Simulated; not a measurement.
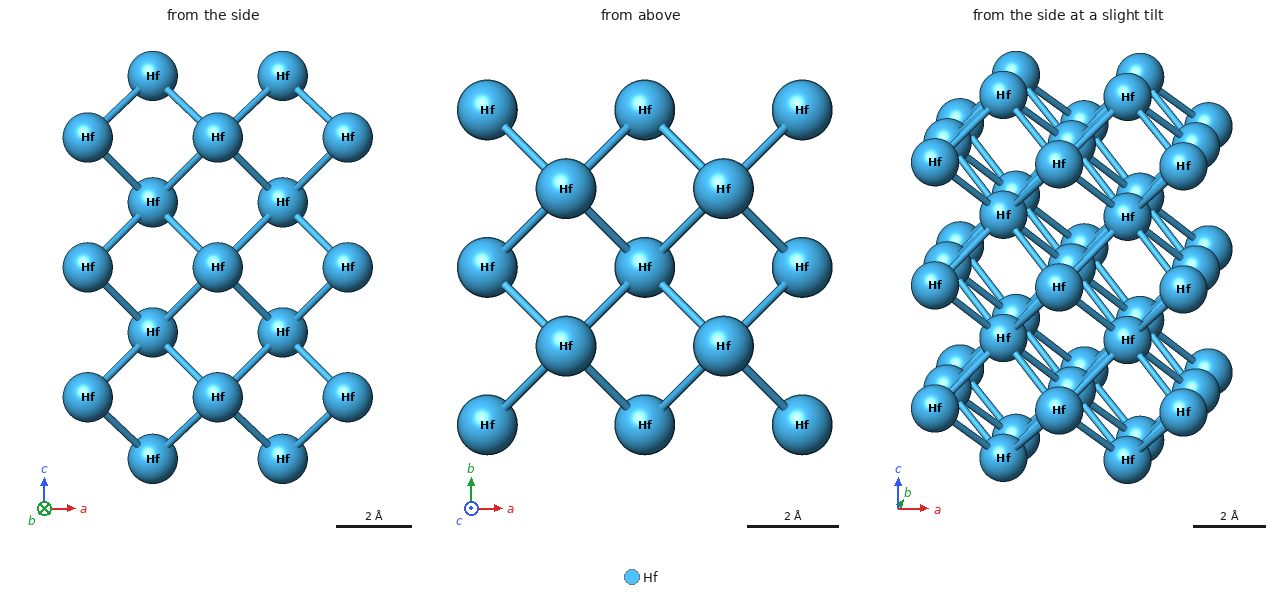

A ball-and-stick picture of a periodic slab, seen from the side, from above and from the side at a slight tilt. The surface normal points up in side views; the vacuum is left out. 2×2 cells are drawn in the plane, with atoms at the edges repeated.

The cell holds 7 Hf. The slab was cut from bulk Hf (Im-3m).

Read the thickness off the scale bar.

About 10 Å from the lowest to the highest atom.

Go down through the slab and list the planes.

Seven planes: Hf / Hf / Hf / Hf / Hf / Hf / Hf.

Name the surface by its Miller indices.

(1 0 0).

Level of theory and settings: unnamed code, DFT PBEsol, scalar-relativistic, plane waves, PAW, plane-wave cutoff 420 eV, the zone sampled with 10×10×1 points, Gaussian smearing of 0.1 eV, no spin polarisation.

Give the work function of each face.

3.33 eV on both faces.

The structure comes from a structure as deposited in the Crystallography Open Database, from which, or from its relaxed cell, a slab was cut. The atoms were relaxed in a fixed cell with the program, DFT PBEsol, scalar-relativistic, plane waves, PAW.

Cost: the PBEsol relaxation behind this (7 atoms in its input) took 6.1 min of wall time on one thread (processor not recorded). The program was a development build.
